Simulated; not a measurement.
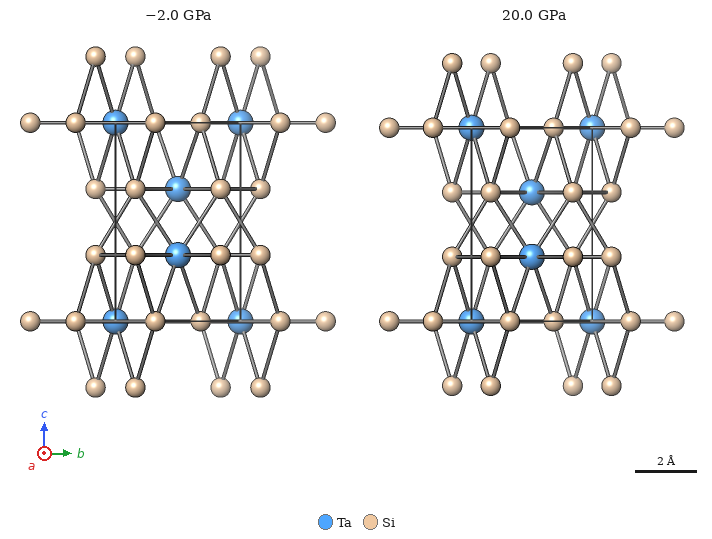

Solid TaSi2 (set up in P6_422), relaxed (cell and atoms) at several target pressures. The picture shows the first and the last member. Style: ball-and-stick. Shown: the cell of the calculation, along the a axis.

Computed with an electronic-structure code: DFT PBEsol, scalar-relativistic, plane waves, PAW. Settings: plane-wave cutoff 420 eV; k-point mesh 12 × 12 × 6; occupations gaussian; smearing width 0.1 eV; no spin polarisation; cell and atoms relaxed; force threshold 0.008 eV/Å.

```json
{"pressure (GPa)": "−2.0", "volume (Å³/atom)": "14.451", "a (Å)": "4.780", "c (Å)": "6.574"}
{"pressure (GPa)": "0.0", "volume (Å³/atom)": "14.300", "a (Å)": "4.761", "c (Å)": "6.556"}
{"pressure (GPa)": "2.0", "volume (Å³/atom)": "14.157", "a (Å)": "4.744", "c (Å)": "6.538"}
{"pressure (GPa)": "5.0", "volume (Å³/atom)": "13.956", "a (Å)": "4.718", "c (Å)": "6.514"}
{"pressure (GPa)": "10.0", "volume (Å³/atom)": "?", "a (Å)": "?", "c (Å)": "?"}
{"pressure (GPa)": "20.0", "volume (Å³/atom)": "13.129", "a (Å)": "4.614", "c (Å)": "6.408"}
```

**One row is withheld. What does the calculation give there?**

Murnaghan's form V = V₀(1 + B′P/B₀)^(−1/B′), with V₀ = 14.300 Å³ from the row at zero pressure, fits the other rows with B₀ = 195 GPa and B′ = 4.16 (largest miss 0.000 Å³). At 10.0 GPa it gives 14.300 × (1 + 4.16 × 10.0/195)^(−1/4.16) = 13.650 Å³ per atom. The calculation gives 13.651 Å³/atom (a = 4.680 Å, c = 6.476 Å). The estimate is 0.001 Å³/atom too low. From the first member to the last: Si–Ta 2.821 → 2.721 Å, Ta–Ta 3.242 → 3.144 Å, Si–Ta 2.729 → 2.636 Å.

The whole series:

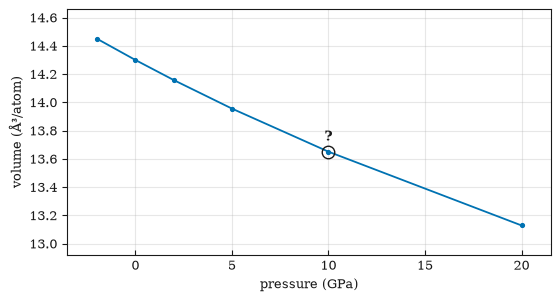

Whether another phase lies lower wasn't checked.

Timing: 6 of the runs behind this (inputs of 9 atoms) took 41 to 93 s of wall time each (median 77 s), on 2 to 4 threads of Arm Neoverse V1 or Intel Xeon Platinum 8259CL (Skylake/Cascade Lake). For example: PBEsol cell relaxation, 41 s on 4 threads. Launch command of the longest: `dft run input.yaml --threads 2 --pin off --max-ram 5120MiB --backend cpu --events-out ev --progress --plain --runs-dir out`. The hosts were shared, and the program was a development build.
